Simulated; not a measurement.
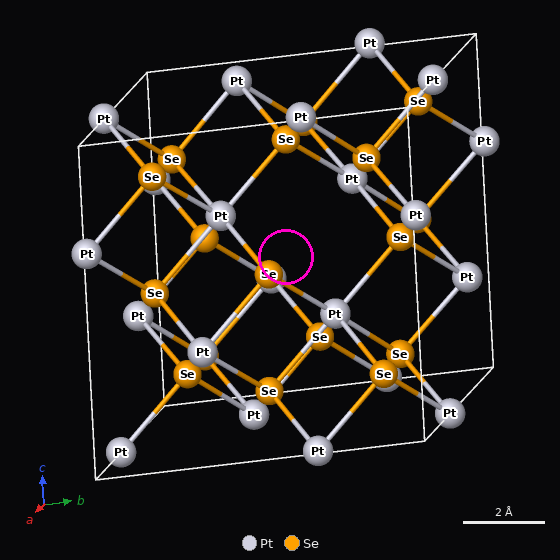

The crystal in a ball-and-stick representation, seen slightly off an axis. The supercell is outlined; an atom on or near a face, edge or corner is repeated at each equivalent position. The host is PtSe2, in a cell of 27 sites, and the cell carries a charge of +1. A ring marks the defect's site.

### Name the defect and give its surroundings.

A selenium vacancy. Around the empty site lie three Pt at about 2.5 Å.

Level of theory and settings: DFT PBE, scalar-relativistic, plane waves, PAW, an energy cutoff of 420 eV, Brillouin-zone sampling on a 2×2×2 mesh, Gaussian smearing of 0.01 eV, collinear spins.

### Does the defect carry a magnetic moment?

Yes, a net moment of 0.5 μB per cell in this solution, though bands are partly filled on the k-mesh, so it needn't be a moment of the defect.

The atoms were relaxed in the host's cell with DFT PBE, scalar-relativistic, plane waves, PAW.

The PBE relaxation behind this (26 atoms in its input) took 3.3 min on 4 threads of AMD EPYC 7R43 (Zen 3), with a peak memory of 3.8 GiB. The machine was shared with other jobs. The program was a development build.
